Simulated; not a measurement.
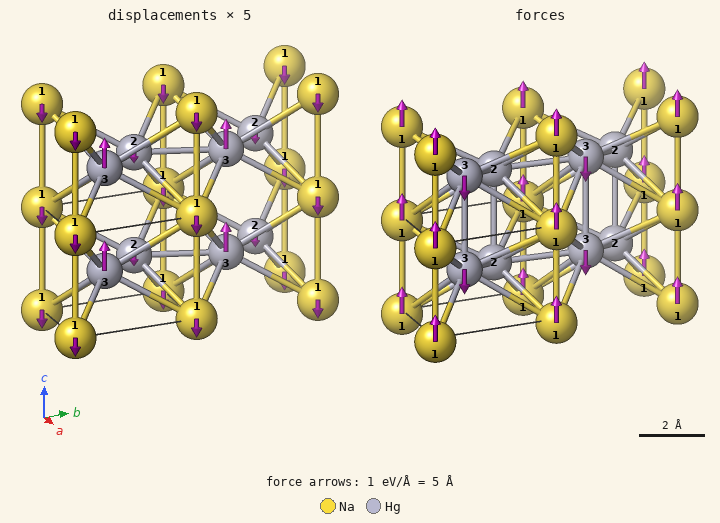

Left: solid NaHg2 (set up in P6/mmm) in its unrelaxed database cell, with purple arrows for the displacements applied to it (without the part that the change of the cell carries along). Right: the displaced structure with the computed forces. Besides, the cell is strained by −9.1 % along c and −0.1 % across it (volume −9.4 %). Style: ball-and-stick. Shown: the cell of the calculation, repeated 1 × 2 × 2 with one cell outlined, slightly off an axis.

Method: DFT PBE, scalar-relativistic, plane waves, PAW. Settings: plane-wave cutoff 420 eV; occupations gaussian; smearing width 0.1 eV; no spin polarisation. The k-mesh is chosen for each cell (12×12×14, 9×9×12).

> Where do the forces point?

Atoms are displaced by up to 0.19 Å (root mean square over those that move 0.14 Å) relative to the cell: Hg3 0.19 Å along +c, Na1 0.12 Å along −c. No relaxation follows. Near-neighbour distances before and after: Na–Na 3.230 → 2.935 Å, Hg–Hg 3.230 → 2.935 Å, Hg–Na 3.323 → 3.122 to 3.401 Å, Hg–Hg 2.903 → 2.911 Å. The space group (tolerance 0.01 Å) goes from P6/mmm (No. 191) to P3m1 (No. 156). Energy change: +79.5 meV per atom. (The two runs use different k-meshes.) Pressure: 2.8 GPa before, 7.1 GPa after. The principal stresses (compression positive) are 9.8 GPa along c and 5.8 GPa across it. The largest force is 0.17 eV/Å, on Na1, along +c. The forces mostly point back along the displacements (cosine −0.90).

Time and hardware: two timed runs behind this (PBE single point; inputs of 3 atoms) took 14 s of wall time each, on one thread (processor not recorded). The program was a development build.
